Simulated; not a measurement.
**Geometry relaxation, with input and output: SiO2 (part 3 of 3)**

Continued. System: SiO2 (12 atoms in the cell). Method: DFT with r2SCAN, PAW plane waves, no spin polarisation; cutoff 500 eV, 6×6×4 k-mesh, Fermi–Dirac smearing of 0.05 eV. The structure derives from an entry of the Crystallography Open Database.

Geometry of the input (Å; fractional positions):
```
4.7059  0.0000  0.0000
0.0000  4.7059  0.0000
0.0000  0.0000  6.3432
Si 0.3316  0.3316  0.0000
Si 0.1684  0.8316  0.2500
Si 0.6684  0.6684  0.5000
Si 0.8316  0.1684  0.7500
O  0.2297  0.1648  0.2119
O  0.3352  0.7297  0.4619
O  0.7703  0.8352  0.7119
O  0.6648  0.2703  0.9619
O  0.7297  0.3352  0.5381
O  0.8352  0.7703  0.2881
O  0.2703  0.6648  0.0381
O  0.1648  0.2297  0.7881
```

## Output, continued
```
--- Relaxed structure (8 steps of the walk, 8 accepted, 2 SCFs on fresh bases) ---
  F+E_penalty+E_count = -7120.30556616 eV   max|allowed force component| = 1.286e-3 eV/Å   (the final SCF, on the basis selected at the relaxed cell)
  cell:  # Å, volume = 171.5040 Å³
    - [4.979888025179387, 6.973940216844592e-34, 0.0]
    - [6.973940216844592e-34, 4.979888025179387, -1.4819622960794758e-33]
    - [0.0, -1.9975788218718867e-33, 6.9156821822369485]
  atoms:
    - { symbol: Si, position: [0.3024410605332806, 0.3024410605332806, 3.6463595323848115e-19] }
    - { symbol: Si, position: [0.19755893946671946, 0.8024410605332806, 0.25] }
    - { symbol: Si, position: [0.6975589394667194, 0.6975589394667194, 0.5] }
    - { symbol: Si, position: [0.8024410605332806, 0.19755893946671946, 0.75] }
    - { symbol: O, position: [0.23817543684558312, 0.10919869913714514, 0.181399998930694] }
    - { symbol: O, position: [0.39080130086285486, 0.7381754368455832, 0.431399998930694] }
    - { symbol: O, position: [0.7618245631544168, 0.890801300862855, 0.6813999989306939] }
    - { symbol: O, position: [0.6091986991371451, 0.2618245631544168, 0.9313999989306939] }
    - { symbol: O, position: [0.7381754368455832, 0.39080130086285486, 0.568600001069306] }
    - { symbol: O, position: [0.890801300862855, 0.7618245631544168, 0.31860000106930597] }
    - { symbol: O, position: [0.2618245631544168, 0.6091986991371451, 0.06860000106930596] }
    - { symbol: O, position: [0.10919869913714514, 0.23817543684558312, 0.818600001069306] }
--- Löwdin populations: 12 sites ---
  site symbol       q [e]
     0     Si      2.1233
     1     Si      2.1233
     2     Si      2.1233
     3     Si      2.1233
     4      O      6.8292
     5      O      6.8292
     6      O      6.8292
     7      O      6.8292
     8      O      6.8292
     9      O      6.8292
    10      O      6.8292
    11      O      6.8292
  spilling = 0.013644 (of n_electrons = 64.000000)
--- Bader charges: 12 sites ---
  site symbol  charge [e]  shift [e]
     0     Si      3.3664     0.0092
     1     Si      3.3664     0.0092
     2     Si      3.3664     0.0092
     3     Si      3.3664     0.0092
     4      O     -1.6832     0.0046
     5      O     -1.6832     0.0046
     6      O     -1.6832     0.0046
     7      O     -1.6832     0.0046
     8      O     -1.6832     0.0046
     9      O     -1.6832     0.0046
    10      O     -1.6832     0.0046
    11      O     -1.6832     0.0046
  estimated error of the sums over rays = 3.8e-4 e
```

## Trajectory as extended XYZ (Å, eV, eV/Å), 10 frames, from step=1 to step=10
```
12
Lattice="4.7059 0.0000 0.0000 0.0000 4.7059 0.0000 0.0000 0.0000 6.3432" Properties=species:S:1:pos:R:3:forces:R:3 step=1 energy=-7119.86134 pressure_GPa=2.07
Si    1.5605    1.5605    0.0000   -0.1930  -0.1930   0.0000
Si    0.7925    3.9134    1.5858    0.1930  -0.1930   0.0000
Si    3.1454    3.1454    3.1716    0.1930   0.1930   0.0000
Si    3.9134    0.7925    4.7574   -0.1930   0.1930   0.0000
O     1.0809    0.7755    1.3441   -0.0445   0.0821  -0.4841
O     1.5774    3.4339    2.9299   -0.0821  -0.0445  -0.4841
O     3.6250    3.9304    4.5157    0.0445  -0.0821  -0.4841
O     3.1285    1.2720    6.1015    0.0821   0.0445  -0.4841
O     3.4339    1.5774    3.4133   -0.0445  -0.0821   0.4841
O     3.9304    3.6250    1.8275   -0.0821   0.0445   0.4841
O     1.2720    3.1285    0.2417    0.0445   0.0821   0.4841
O     0.7755    1.0809    4.9991    0.0821  -0.0445   0.4841
12
Lattice="4.7533 0.0000 0.0000 0.0000 4.7533 0.0000 0.0000 0.0000 6.4826" Properties=species:S:1:pos:R:3:forces:R:3 step=2 energy=-7120.01756 pressure_GPa=0.35
Si    1.5486    1.5486    0.0000   -0.0914  -0.0914   0.0000
Si    0.8280    3.9253    1.6206    0.0914  -0.0914   0.0000
Si    3.2047    3.2047    3.2413    0.0914   0.0914   0.0000
Si    3.9253    0.8280    4.8619   -0.0914   0.0914   0.0000
O     1.1006    0.7410    1.3410   -0.0476   0.0075  -0.4651
O     1.6357    3.4773    2.9616   -0.0075  -0.0476  -0.4651
O     3.6527    4.0123    4.5823    0.0476  -0.0075  -0.4651
O     3.1176    1.2760    6.2029    0.0075   0.0476  -0.4651
O     3.4773    1.6357    3.5210   -0.0476  -0.0075   0.4651
O     4.0123    3.6527    1.9003   -0.0075   0.0476   0.4651
O     1.2760    3.1176    0.2797    0.0476   0.0075   0.4651
O     0.7410    1.1006    5.1416    0.0075  -0.0476   0.4651
12
Lattice="4.8615 0.0000 0.0000 0.0000 4.8615 0.0000 0.0000 0.0000 6.7850" Properties=species:S:1:pos:R:3:forces:R:3 step=3 energy=-7120.23583 pressure_GPa=-0.15
Si    1.5203    1.5203    0.0000    0.3072   0.3072   0.0000
Si    0.9104    3.9511    1.6963   -0.3072   0.3072   0.0000
Si    3.3412    3.3412    3.3925   -0.3072  -0.3072   0.0000
Si    3.9511    0.9104    5.0888    0.3072  -0.3072   0.0000
O     1.1432    0.6477    1.3011   -0.1110  -0.3523   0.0851
O     1.7830    3.5739    2.9974    0.3523  -0.1110   0.0851
O     3.7183    4.2138    4.6936    0.1110   0.3523   0.0851
O     3.0785    1.2876    6.3899   -0.3523   0.1110   0.0851
O     3.5739    1.7830    3.7877   -0.1110   0.3523  -0.0851
O     4.2138    3.7183    2.0914    0.3523   0.1110  -0.0851
O     1.2876    3.0785    0.3952    0.1110  -0.3523  -0.0851
O     0.6477    1.1432    5.4840   -0.3523  -0.1110  -0.0851
12
Lattice="4.9324 0.0000 0.0000 0.0000 4.9324 0.0000 0.0000 0.0000 6.8959" Properties=species:S:1:pos:R:3:forces:R:3 step=4 energy=-7120.27334 pressure_GPa=-0.09
Si    1.5017    1.5017    0.0000   -0.1116  -0.1116   0.0000
Si    0.9645    3.9679    1.7240    0.1116  -0.1116   0.0000
Si    3.4307    3.4307    3.4479    0.1116   0.1116   0.0000
Si    3.9679    0.9645    5.1719   -0.1116   0.1116   0.0000
O     1.1647    0.5703    1.2820    0.0907   0.2153  -0.2843
O     1.8959    3.6309    3.0059   -0.2153   0.0907  -0.2843
O     3.7677    4.3621    4.7299   -0.0907  -0.2153  -0.2843
O     3.0365    1.3015    6.4539    0.2153  -0.0907  -0.2843
O     3.6309    1.8959    3.8899    0.0907  -0.2153   0.2843
O     4.3621    3.7677    2.1660   -0.2153  -0.0907   0.2843
O     1.3015    3.0365    0.4420   -0.0907   0.2153   0.2843
O     0.5703    1.1647    5.6139    0.2153   0.0907   0.2843
12
Lattice="4.9812 0.0000 0.0000 0.0000 4.9812 0.0000 0.0000 0.0000 6.8802" Properties=species:S:1:pos:R:3:forces:R:3 step=5 energy=-7120.29120 pressure_GPa=-0.38
Si    1.5158    1.5158    0.0000   -0.0542  -0.0542   0.0000
Si    0.9748    4.0064    1.7201    0.0542  -0.0542   0.0000
Si    3.4654    3.4654    3.4401    0.0542   0.0542   0.0000
Si    4.0064    0.9748    5.1602   -0.0542   0.0542   0.0000
O     1.1834    0.5551    1.2550    0.0066   0.0002  -0.0030
O     1.9355    3.6740    2.9750   -0.0002   0.0066  -0.0030
O     3.7978    4.4261    4.6951   -0.0066  -0.0002  -0.0030
O     3.0457    1.3072    6.4152    0.0002  -0.0066  -0.0030
O     3.6740    1.9355    3.9052    0.0066  -0.0002   0.0030
O     4.4261    3.7978    2.1851   -0.0002  -0.0066   0.0030
O     1.3072    3.0457    0.4651   -0.0066   0.0002   0.0030
O     0.5551    1.1834    5.6253    0.0002   0.0066   0.0030
12
Lattice="4.9734 0.0000 0.0000 0.0000 4.9734 0.0000 0.0000 0.0000 6.8936" Properties=species:S:1:pos:R:3:forces:R:3 step=6 energy=-7120.29286 pressure_GPa=0.13
Si    1.5082    1.5082    0.0000   -0.0011  -0.0011   0.0000
Si    0.9785    3.9949    1.7234    0.0011  -0.0011   0.0000
Si    3.4653    3.4653    3.4468    0.0011   0.0011   0.0000
Si    3.9949    0.9785    5.1702   -0.0011   0.0011   0.0000
O     1.1827    0.5507    1.2564    0.0011   0.0054   0.0062
O     1.9360    3.6694    2.9798   -0.0054   0.0011   0.0062
O     3.7908    4.4228    4.7032   -0.0011  -0.0054   0.0062
O     3.0374    1.3041    6.4266    0.0054  -0.0011   0.0062
O     3.6694    1.9360    3.9138    0.0011  -0.0054  -0.0062
O     4.4228    3.7908    2.1904   -0.0054  -0.0011  -0.0062
O     1.3041    3.0374    0.4670   -0.0011   0.0054  -0.0062
O     0.5507    1.1827    5.6372    0.0054   0.0011  -0.0062
12
Lattice="4.9752 0.0000 0.0000 0.0000 4.9752 0.0000 0.0000 0.0000 6.8966" Properties=species:S:1:pos:R:3:forces:R:3 step=7 energy=-7120.29285 pressure_GPa=0.00
Si    1.5082    1.5082    0.0000    0.0000   0.0000   0.0000
Si    0.9794    3.9958    1.7241    0.0000   0.0000   0.0000
Si    3.4669    3.4669    3.4483    0.0000   0.0000   0.0000
Si    3.9958    0.9794    5.1724    0.0000   0.0000   0.0000
O     1.1835    0.5501    1.2565   -0.0001  -0.0001   0.0001
O     1.9375    3.6711    2.9806    0.0001  -0.0001   0.0001
O     3.7917    4.4251    4.7048    0.0001   0.0001   0.0001
O     3.0376    1.3041    6.4289   -0.0001   0.0001   0.0001
O     3.6711    1.9375    3.9160   -0.0001   0.0001  -0.0001
O     4.4251    3.7917    2.1918    0.0001   0.0001  -0.0001
O     1.3041    3.0376    0.4677    0.0001  -0.0001  -0.0001
O     0.5501    1.1835    5.6401   -0.0001  -0.0001  -0.0001
12
Lattice="4.9752 0.0000 0.0000 0.0000 4.9752 0.0000 0.0000 0.0000 6.8966" Properties=species:S:1:pos:R:3:forces:R:3 step=8 energy=-7120.30520 pressure_GPa=0.09
Si    1.5082    1.5082    0.0000    0.0000   0.0000   0.0000
Si    0.9794    3.9958    1.7241    0.0000   0.0000   0.0000
Si    3.4669    3.4669    3.4483    0.0000   0.0000   0.0000
Si    3.9958    0.9794    5.1724    0.0000   0.0000   0.0000
O     1.1835    0.5501    1.2565   -0.0002   0.0001   0.0002
O     1.9375    3.6711    2.9806   -0.0001  -0.0002   0.0002
O     3.7917    4.4251    4.7048    0.0002  -0.0001   0.0002
O     3.0376    1.3041    6.4289    0.0001   0.0002   0.0002
O     3.6711    1.9375    3.9160   -0.0002  -0.0001  -0.0002
O     4.4251    3.7917    2.1918   -0.0001   0.0002  -0.0002
O     1.3041    3.0376    0.4677    0.0002   0.0001  -0.0002
O     0.5501    1.1835    5.6401    0.0001  -0.0002  -0.0002
12
Lattice="4.9799 0.0000 0.0000 0.0000 4.9799 0.0000 0.0000 0.0000 6.9157" Properties=species:S:1:pos:R:3:forces:R:3 step=9 energy=-7120.30525 pressure_GPa=0.01
Si    1.5061    1.5061    0.0000   -0.0013  -0.0013   0.0000
Si    0.9838    3.9961    1.7289    0.0013  -0.0013   0.0000
Si    3.4738    3.4738    3.4578    0.0013   0.0013   0.0000
Si    3.9961    0.9838    5.1868   -0.0013   0.0013   0.0000
O     1.1861    0.5438    1.2545    0.0002  -0.0006  -0.0003
O     1.9461    3.6760    2.9834    0.0006   0.0002  -0.0003
O     3.7938    4.4361    4.7123   -0.0002   0.0006  -0.0003
O     3.0337    1.3039    6.4413   -0.0006  -0.0002  -0.0003
O     3.6760    1.9461    3.9323    0.0002   0.0006   0.0003
O     4.4361    3.7938    2.2033    0.0006  -0.0002   0.0003
O     1.3039    3.0337    0.4744   -0.0002  -0.0006   0.0003
O     0.5438    1.1861    5.6612   -0.0006   0.0002   0.0003
12
Lattice="4.9799 0.0000 0.0000 0.0000 4.9799 0.0000 0.0000 0.0000 6.9157" Properties=species:S:1:pos:R:3:forces:R:3 step=10 energy=-7120.30557 pressure_GPa=0.01
Si    1.5061    1.5061    0.0000   -0.0013  -0.0013   0.0000
Si    0.9838    3.9961    1.7289    0.0013  -0.0013   0.0000
Si    3.4738    3.4738    3.4578    0.0013   0.0013   0.0000
Si    3.9961    0.9838    5.1868   -0.0013   0.0013   0.0000
O     1.1861    0.5438    1.2545    0.0002  -0.0006  -0.0003
O     1.9461    3.6760    2.9834    0.0006   0.0002  -0.0003
O     3.7938    4.4361    4.7123   -0.0002   0.0006  -0.0003
O     3.0337    1.3039    6.4413   -0.0006  -0.0002  -0.0003
O     3.6760    1.9461    3.9323    0.0002   0.0006   0.0003
O     4.4361    3.7938    2.2033    0.0006  -0.0002   0.0003
O     1.3039    3.0337    0.4744   -0.0002  -0.0006   0.0003
O     0.5438    1.1861    5.6612   -0.0006   0.0002   0.0003
```

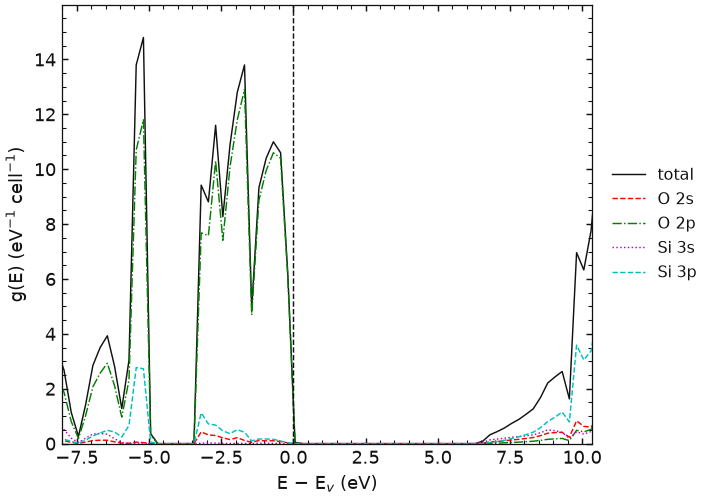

Fig. 1: Density of states (projected on Löwdin-orthogonalised atomic shells), with energies from the valence-band top. There is a gap of 6.35 eV on the k-point mesh.

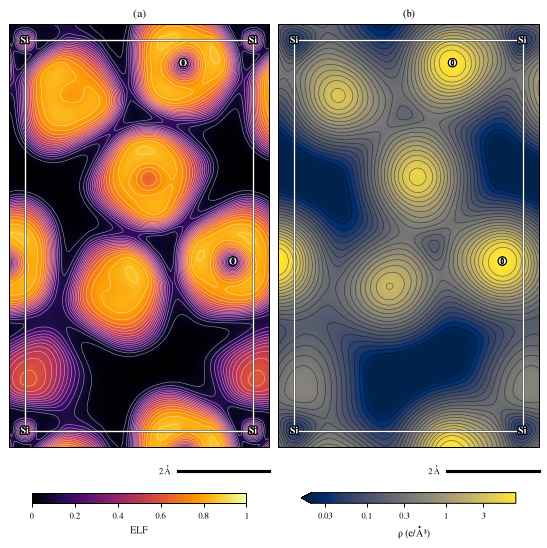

Fig. 2: (a) electron localisation function; (b) valence electron density on the (101̄) plane of the conventional cell. The plane passes through Si and O nuclei. Away from the nuclei the density in this plane falls to 0.007 e/Å³ at its lowest. The fields are those of the smooth PAW valence density.

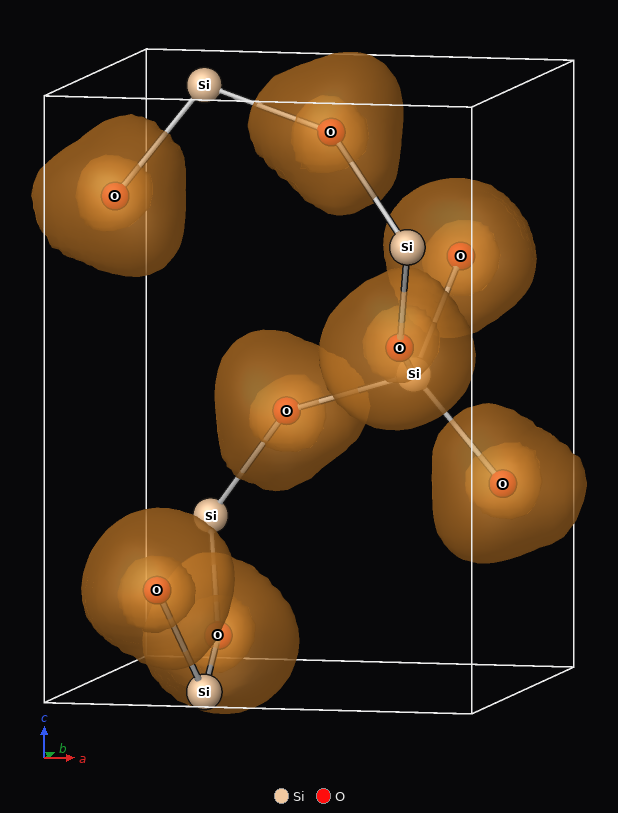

Fig. 3: Isosurface of the electron localisation function at 0.75 (orange), seen slightly off an axis. Core shells and regions of very low density are left out. Sticks mark near contacts. The outline is the cell set on symmetry axes.

## Summary

| quantity | value |
| --- | --- |
| outcome | converged |
| space group (tolerance 0.01 Å) | P4₁2₁2 (92) |
| electrons treated | 64 |
| free energy | −7120.3056 eV |
| Fermi energy | 4.168 eV |
| gap on the k-point mesh | 6.35 eV |
| pressure | 0.01 GPa |
| final volume | 171.50 Å³ |
| largest force (length of the vector) at the end | 0.002 eV/Å |
| final cell | a = 4.980 Å, b = 4.980 Å, c = 6.916 Å, α = 90.00°, β = 90.00°, γ = 90.00° |
| wall time | 5.3 min (CPU time 11 min) |
| peak memory | 0.78 GiB |

Hardware: 2 threads of Arm Neoverse V1. The host was shared, and the program was a development build.
